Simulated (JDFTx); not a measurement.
# Geometry relaxation of Cu (part 1 of 2)

The run: geometry relaxation of Cu (I4/mmm, 1 atom in the cell). Method and program: Kohn-Sham DFT of a periodic cell, TPSS, SG15-PBE-1.2, no spin polarisation (JDFTx 1.7.0 (patched build)).

The structure derives from a Materials Project entry.

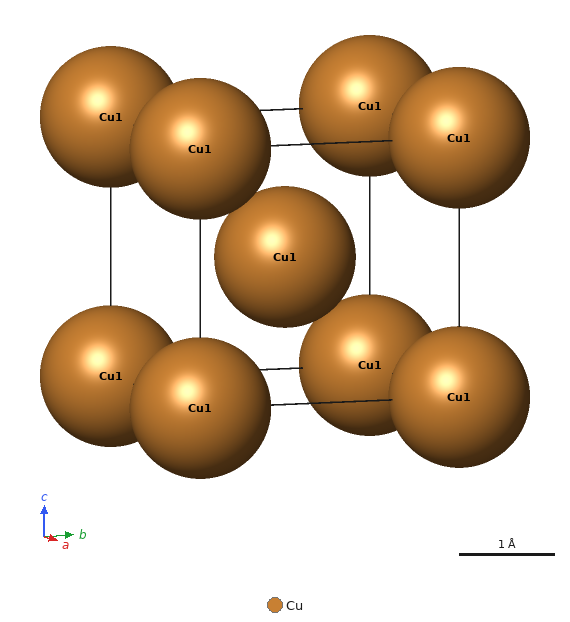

**Figure 1.** The input geometry (spheres-only view of the cell 2 times as large as that of the calculation, set on its symmetry axes, seen at an oblique angle; atoms are numbered from 1 in the order of the input).

Input
```
lattice \
   -2.7264842292     2.7264842292     2.7264842292 \
    2.7264842292    -2.7264842292     2.7264842292 \
    2.6004170657     2.6004170657    -2.6004170657
coords-type Cartesian
ion Cu     0.0000000000     0.0000000000     0.0000000000 1

ion-species pseudo/Cu.upf
elec-cutoff 50
elec-ex-corr mgga-TPSS
kpoint-folding 6 6 6
elec-smearing Fermi 0.0018374661
elec-n-bands 15
electronic-SCF nIterations 100 energyDiffThreshold 1e-09
electronic-minimize nIterations 30 energyDiffThreshold 1e-7
forces-output-coords Cartesian
lattice-minimize nIterations 40 energyDiffThreshold 1e-6

dump-name run.$VAR
dump End Ecomponents EigStats BandEigs Kpoints Forces Stress
```

Machine: 1 thread of Arm Neoverse V2, 24 GiB of memory available, shared host.

Launch command:
```bash
jdftx -c 1 -i Cu.in -o Cu.out
```

The program's output
```
*************** JDFTx 1.7.0 (patched build) ***************

Input parsed successfully to the following command list (including defaults):
[... the input with its defaults ...]

---------- Setting up symmetries ----------

Found 16 point-group symmetries of the bravais lattice
Found 16 space-group symmetries with basis
Applied RMS atom displacement 0 bohrs to make symmetries exact.

---------- Initializing the Grid ----------
R =
[     -2.72648      2.72648      2.72648  ]
[      2.72648     -2.72648      2.72648  ]
[      2.60042      2.60042     -2.60042  ]
unit cell volume = 77.3231
G =
[ -3.22706e-17    1.15225    1.20811  ]
[    1.15225 -3.22706e-17    1.20811  ]
[    1.15225    1.15225 -2.88137e-17  ]
Minimum fftbox size, Smin = [  32  32  32  ]
Chosen fftbox size, S = [  32  32  32  ]

---------- Exchange Correlation functional ----------
Initalized TPSS mGGA exchange.
Initalized TPSS mGGA correlation.

---------- Setting up pseudopotentials ----------
Width of ionic core gaussian charges (only for fluid interactions / plotting) set to 0

Reading pseudopotential file 'pseudo/Cu.upf':
  'Cu' pseudopotential, 'PBE' functional
  Generated using ONCVPSP code by D. R. Hamann
  19 valence electrons, 0 orbitals, 6 projectors, 602 radial grid points, with lMax = 2
  Core radius for overlap checks: 1.69 bohrs.

Initialized 1 species with 1 total atoms.

Folded 1 k-points by 6x6x6 to 216 k-points.

---------- Setting up k-points, bands, fillings ----------
Reduced to 30 k-points under symmetry.
Computing the number of bands and number of electrons
Calculating initial fillings.
nElectrons:  19.000000   nBands: 15   nStates: 30

----- Setting up reduced wavefunction bases (one per k-point) -----
average nbasis = 1305.116 , ideal nbasis = 1305.744

---------- Setting up ewald sum ----------
Optimum gaussian width for ewald sums = 1.675805 bohr.
Real space sum over 2197 unit cells with max indices [  6  6  6  ]
Reciprocal space sum over 2197 terms with max indices [  6  6  6  ]

---------- Allocating electronic variables ----------
Initializing wave functions:  (No orbitals for LCAO)  bandwidth-limited random numbers

--------- Lattice Minimization ---------

Setting the auxilliary hamiltonian equal to the subspace hamiltonian.

-------- Electronic minimization -----------
Will mix electronic and kinetic density at each iteration.
	FillingsUpdate:  mu: +2.185520350  nElectrons: 19.000000
	FillingsUpdate:  mu: -1.108776974  nElectrons: 19.000000
SCF: Cycle:  0   F: -172.741601402000384   dF: -6.702e+01   |Residual|: 2.973e+01   |deigs|: 4.764e+00
	FillingsUpdate:  mu: -0.059516290  nElectrons: 19.000000
SCF: Cycle:  1   F: -174.589048250989606   dF: -1.847e+00   |Residual|: 3.799e+01   |deigs|: 1.367e+00
	FillingsUpdate:  mu: -1.599334691  nElectrons: 19.000000
SCF: Cycle:  2   F: -160.080667651199576   dF: +1.451e+01   |Residual|: 8.787e+01   |deigs|: 2.663e+00
	FillingsUpdate:  mu: +1.900458414  nElectrons: 19.000000
SCF: Cycle:  3   F: -155.689425359192512   dF: +4.391e+00   |Residual|: 4.414e+01   |deigs|: 6.918e+00
	FillingsUpdate:  mu: +0.626559344  nElectrons: 19.000000
SCF: Cycle:  4   F: -181.748720227566253   dF: -2.606e+01   |Residual|: 4.916e+00   |deigs|: 1.692e+00
	FillingsUpdate:  mu: +0.763451556  nElectrons: 19.000000
SCF: Cycle:  5   F: -182.111417751039738   dF: -3.627e-01   |Residual|: 6.562e+00   |deigs|: 2.516e-01
	FillingsUpdate:  mu: +0.678067626  nElectrons: 19.000000
SCF: Cycle:  6   F: -182.509924596008460   dF: -3.985e-01   |Residual|: 1.261e+00   |deigs|: 1.030e-01
	FillingsUpdate:  mu: +0.643291066  nElectrons: 19.000000
SCF: Cycle:  7   F: -182.481027945790430   dF: +2.890e-02   |Residual|: 1.962e+00   |deigs|: 6.518e-02
	FillingsUpdate:  mu: +0.741974828  nElectrons: 19.000000
SCF: Cycle:  8   F: -182.391893735374964   dF: +8.913e-02   |Residual|: 3.210e+00   |deigs|: 1.334e-01
	FillingsUpdate:  mu: +0.714200944  nElectrons: 19.000000
SCF: Cycle:  9   F: -182.474144114182593   dF: -8.225e-02   |Residual|: 1.748e+00   |deigs|: 3.155e-02
	FillingsUpdate:  mu: +0.691481618  nElectrons: 19.000000
SCF: Cycle: 10   F: -182.514239449733111   dF: -4.010e-02   |Residual|: 6.184e-01   |deigs|: 2.708e-02
	FillingsUpdate:  mu: +0.673041843  nElectrons: 19.000000
SCF: Cycle: 11   F: -182.523888317948234   dF: -9.649e-03   |Residual|: 3.013e-01   |deigs|: 2.465e-02
	FillingsUpdate:  mu: +0.668394588  nElectrons: 19.000000
SCF: Cycle: 12   F: -182.522402528284431   dF: +1.486e-03   |Residual|: 5.447e-01   |deigs|: 6.879e-03
	FillingsUpdate:  mu: +0.669021486  nElectrons: 19.000000
SCF: Cycle: 13   F: -182.522817392225505   dF: -4.149e-04   |Residual|: 4.145e-01   |deigs|: 1.387e-03
	FillingsUpdate:  mu: +0.672610374  nElectrons: 19.000000
SCF: Cycle: 14   F: -182.523922627188568   dF: -1.105e-03   |Residual|: 7.332e-02   |deigs|: 5.784e-03
	FillingsUpdate:  mu: +0.673474266  nElectrons: 19.000000
SCF: Cycle: 15   F: -182.523978837108729   dF: -5.621e-05   |Residual|: 2.433e-02   |deigs|: 1.233e-03
	FillingsUpdate:  mu: +0.674041085  nElectrons: 19.000000
SCF: Cycle: 16   F: -182.523985750610564   dF: -6.914e-06   |Residual|: 4.715e-03   |deigs|: 7.456e-04
	FillingsUpdate:  mu: +0.673926504  nElectrons: 19.000000
SCF: Cycle: 17   F: -182.523986160744300   dF: -4.101e-07   |Residual|: 2.347e-03   |deigs|: 1.390e-04
	FillingsUpdate:  mu: +0.673899733  nElectrons: 19.000000
SCF: Cycle: 18   F: -182.523986207999769   dF: -4.726e-08   |Residual|: 1.227e-03   |deigs|: 3.182e-05
	FillingsUpdate:  mu: +0.673894632  nElectrons: 19.000000
SCF: Cycle: 19   F: -182.523986219695558   dF: -1.170e-08   |Residual|: 2.920e-04   |deigs|: 5.505e-06
	FillingsUpdate:  mu: +0.673898313  nElectrons: 19.000000
SCF: Cycle: 20   F: -182.523986223111251   dF: -3.416e-09   |Residual|: 2.881e-04   |deigs|: 5.992e-06
	FillingsUpdate:  mu: +0.673897387  nElectrons: 19.000000
SCF: Cycle: 21   F: -182.523986223844219   dF: -7.330e-10   |Residual|: 2.060e-04   |deigs|: 2.045e-06
	FillingsUpdate:  mu: +0.673892092  nElectrons: 19.000000
SCF: Cycle: 22   F: -182.523986223452084   dF: +3.921e-10   |Residual|: 4.048e-04   |deigs|: 9.449e-06
	FillingsUpdate:  mu: +0.673895800  nElectrons: 19.000000
SCF: Cycle: 23   F: -182.523986224159302   dF: -7.072e-10   |Residual|: 3.860e-05   |deigs|: 6.370e-06
	FillingsUpdate:  mu: +0.673895964  nElectrons: 19.000000
SCF: Cycle: 24   F: -182.523986224168937   dF: -9.635e-12   |Residual|: 7.383e-05   |deigs|: 3.523e-07
SCF: Converged (|Delta E|<1.000000e-09 for 2 iters).

Setting wave functions to eigenvectors of Hamiltonian
# Lattice vectors:
R =
[     -2.72648      2.72648      2.72648  ]
[      2.72648     -2.72648      2.72648  ]
[      2.60042      2.60042     -2.60042  ]
unit cell volume = 77.3231

# Strain tensor in Cartesian coordinates:
[            0            0            0  ]
[            0            0            0  ]
[            0            0            0  ]

# Stress tensor in Cartesian coordinates [Eh/a0^3]:
[ -7.50184e-05            0            0  ]
[            0 -7.50184e-05            0  ]
[            0            0 -5.23271e-05  ]

# Ionic positions in cartesian coordinates:
ion Cu   0.000000000000000   0.000000000000000   0.000000000000000 1

# Forces in Cartesian coordinates:
force Cu  -0.000000000000000  -0.000000000000000   0.000000000000000 1

# Energy components:
   Eewald =     -122.3728413070013801
       EH =       53.2377666478249409
     Eloc =     -117.5735014148626760
      Enl =      -61.9042945824156874
      Exc =      -17.3594642787593543
       KE =       83.4487552799923549
-------------------------------------
     Etot =     -182.5235796552217664
       TS =        0.0004065689471755
-------------------------------------
        F =     -182.5239862241689366

LatticeMinimize: Iter:   0  F: -182.523986224168937  |grad|_K:  2.147e-03

-------- Electronic minimization -----------
Will mix electronic and kinetic density at each iteration.
	FillingsUpdate:  mu: +0.673895964  nElectrons: 19.000000
	FillingsUpdate:  mu: +0.672100955  nElectrons: 19.000000
SCF: Cycle:  0   F: -182.523939056143320   dF: +2.876e-05   |Residual|: 8.307e-02   |deigs|: 1.501e-06
	FillingsUpdate:  mu: +0.673687113  nElectrons: 19.000000
SCF: Cycle:  1   F: -182.523982469680476   dF: -4.341e-05   |Residual|: 1.733e-02   |deigs|: 2.378e-03
	FillingsUpdate:  mu: +0.673128286  nElectrons: 19.000000
SCF: Cycle:  2   F: -182.523990518474420   dF: -8.049e-06   |Residual|: 5.733e-03   |deigs|: 7.716e-04
	FillingsUpdate:  mu: +0.673133576  nElectrons: 19.000000
SCF: Cycle:  3   F: -182.523990610396368   dF: -9.192e-08   |Residual|: 2.104e-03   |deigs|: 3.613e-05
	FillingsUpdate:  mu: +0.673149911  nElectrons: 19.000000
SCF: Cycle:  4   F: -182.523990632554387   dF: -2.216e-08   |Residual|: 4.042e-04   |deigs|: 2.974e-05
	FillingsUpdate:  mu: +0.673154252  nElectrons: 19.000000
SCF: Cycle:  5   F: -182.523990633805198   dF: -1.251e-09   |Residual|: 2.345e-04   |deigs|: 6.461e-06
	FillingsUpdate:  mu: +0.673150516  nElectrons: 19.000000
SCF: Cycle:  6   F: -182.523990634627523   dF: -8.223e-10   |Residual|: 7.536e-05   |deigs|: 5.399e-06
	FillingsUpdate:  mu: +0.673150369  nElectrons: 19.000000
SCF: Cycle:  7   F: -182.523990634720889   dF: -9.337e-11   |Residual|: 1.006e-05   |deigs|: 6.122e-07
SCF: Converged (|Delta E|<1.000000e-09 for 2 iters).

Setting wave functions to eigenvectors of Hamiltonian
LatticeMinimize: 	Wolfe criterion not satisfied: alpha: 1  (E-E0)/|gdotd0|: -0.95679  gdotd/gdotd0: 0.921199 (taking cubic step)

-------- Electronic minimization -----------
Will mix electronic and kinetic density at each iteration.
	FillingsUpdate:  mu: +0.673150369  nElectrons: 19.000000
	FillingsUpdate:  mu: +0.669578558  nElectrons: 19.000000
SCF: Cycle:  0   F: -182.523791809329367   dF: +1.156e-04   |Residual|: 1.668e-01   |deigs|: 5.921e-06
	FillingsUpdate:  mu: +0.672749360  nElectrons: 19.000000
SCF: Cycle:  1   F: -182.523964661510632   dF: -1.729e-04   |Residual|: 3.840e-02   |deigs|: 4.770e-03
	FillingsUpdate:  mu: +0.671612390  nElectrons: 19.000000
SCF: Cycle:  2   F: -182.523998046697926   dF: -3.339e-05   |Residual|: 1.222e-02   |deigs|: 1.575e-03
	FillingsUpdate:  mu: +0.671631996  nElectrons: 19.000000
SCF: Cycle:  3   F: -182.523998407490694   dF: -3.608e-07   |Residual|: 5.002e-03   |deigs|: 8.642e-05
	FillingsUpdate:  mu: +0.671652376  nElectrons: 19.000000
SCF: Cycle:  4   F: -182.523998478188958   dF: -7.070e-08   |Residual|: 1.287e-03   |deigs|: 4.693e-05
	FillingsUpdate:  mu: +0.671667111  nElectrons: 19.000000
SCF: Cycle:  5   F: -182.523998485254765   dF: -7.066e-09   |Residual|: 2.000e-04   |deigs|: 2.131e-05
	FillingsUpdate:  mu: +0.671663022  nElectrons: 19.000000
SCF: Cycle:  6   F: -182.523998486410079   dF: -1.155e-09   |Residual|: 1.957e-04   |deigs|: 5.121e-06
	FillingsUpdate:  mu: +0.671662695  nElectrons: 19.000000
SCF: Cycle:  7   F: -182.523998486586322   dF: -1.762e-10   |Residual|: 4.217e-05   |deigs|: 1.395e-06
	FillingsUpdate:  mu: +0.671662815  nElectrons: 19.000000
SCF: Cycle:  8   F: -182.523998486624009   dF: -3.769e-11   |Residual|: 8.047e-06   |deigs|: 1.733e-07
SCF: Converged (|Delta E|<1.000000e-09 for 2 iters).

Setting wave functions to eigenvectors of Hamiltonian
# Lattice vectors:
R =
[      -2.7291       2.7291       2.7291  ]
[       2.7291      -2.7291       2.7291  ]
[      2.60216      2.60216     -2.60216  ]
unit cell volume = 77.5232

# Strain tensor in Cartesian coordinates:
[  0.000958998            0            0  ]
[            0  0.000958998            0  ]
[            0            0  0.000668881  ]

# Stress tensor in Cartesian coordinates [Eh/a0^3]:
[ -5.97405e-05            0            0  ]
[            0 -5.97405e-05            0  ]
[            0            0 -3.72395e-05  ]

# Ionic positions in cartesian coordinates:
ion Cu   0.000000000000000   0.000000000000000   0.000000000000000 1

# Forces in Cartesian coordinates:
force Cu  -0.000000000000000  -0.000000000000000   0.000000000000000 1

# Energy components:
   Eewald =     -122.2673260257158177
       EH =       53.3066249282004918
     Eloc =     -117.7473528088268182
      Enl =      -61.9051671532528189
      Exc =      -17.3588252838166532
       KE =       83.4484533423219688
-------------------------------------
     Etot =     -182.5235930010896368
       TS =        0.0004054855343593
-------------------------------------
        F =     -182.5239984866240093

LatticeMinimize: Iter:   1  F: -182.523998486624009  |grad|_K:  1.680e-03  alpha:  3.000e+00  linmin: -9.991e-01

-------- Electronic minimization -----------
Will mix electronic and kinetic density at each iteration.
	FillingsUpdate:  mu: +0.671662815  nElectrons: 19.000000
	FillingsUpdate:  mu: +0.654515198  nElectrons: 19.000000
SCF: Cycle:  0   F: -182.519118860849858   dF: +2.623e-03   |Residual|: 8.141e-01   |deigs|: 1.471e-04
	FillingsUpdate:  mu: +0.669633904  nElectrons: 19.000000
SCF: Cycle:  1   F: -182.523242091760636   dF: -4.123e-03   |Residual|: 1.853e-01   |deigs|: 2.337e-02
	FillingsUpdate:  mu: +0.664060161  nElectrons: 19.000000
SCF: Cycle:  2   F: -182.524006375116898   dF: -7.643e-04   |Residual|: 7.301e-02   |deigs|: 7.610e-03
	FillingsUpdate:  mu: +0.664275744  nElectrons: 19.000000
SCF: Cycle:  3   F: -182.524017776947488   dF: -1.140e-05   |Residual|: 1.815e-02   |deigs|: 6.409e-04
	FillingsUpdate:  mu: +0.664347108  nElectrons: 19.000000
SCF: Cycle:  4   F: -182.524018833944126   dF: -1.057e-06   |Residual|: 3.099e-03   |deigs|: 1.575e-04
	FillingsUpdate:  mu: +0.664366714  nElectrons: 19.000000
SCF: Cycle:  5   F: -182.524018901232381   dF: -6.729e-08   |Residual|: 1.976e-03   |deigs|: 2.809e-05
	FillingsUpdate:  mu: +0.664360253  nElectrons: 19.000000
SCF: Cycle:  6   F: -182.524018912314773   dF: -1.108e-08   |Residual|: 1.351e-03   |deigs|: 1.346e-05
	FillingsUpdate:  mu: +0.664353313  nElectrons: 19.000000
SCF: Cycle:  7   F: -182.524018917505487   dF: -5.191e-09   |Residual|: 4.602e-04   |deigs|: 1.295e-05
	FillingsUpdate:  mu: +0.664352250  nElectrons: 19.000000
SCF: Cycle:  8   F: -182.524018918073921   dF: -5.684e-10   |Residual|: 2.399e-04   |deigs|: 2.040e-06
	FillingsUpdate:  mu: +0.664350709  nElectrons: 19.000000
SCF: Cycle:  9   F: -182.524018918337674   dF: -2.638e-10   |Residual|: 2.849e-05   |deigs|: 2.675e-06
SCF: Converged (|Delta E|<1.000000e-09 for 2 iters).

Setting wave functions to eigenvectors of Hamiltonian
# Lattice vectors:
R =
[     -2.73803      2.73803      2.73803  ]
[      2.73803     -2.73803      2.73803  ]
[       2.6073       2.6073      -2.6073  ]
unit cell volume = 78.1857

# Strain tensor in Cartesian coordinates:
[   0.00423398            0            0  ]
[            0   0.00423398            0  ]
[            0            0   0.00264807  ]

# Stress tensor in Cartesian coordinates [Eh/a0^3]:
[   -1.253e-05            0            0  ]
[            0   -1.253e-05            0  ]
[            0            0   8.8875e-06  ]

# Ionic positions in cartesian coordinates:
ion Cu   0.000000000000000   0.000000000000000   0.000000000000000 1

# Forces in Cartesian coordinates:
force Cu   0.000000000000000  -0.000000000000000   0.000000000000000 1
```
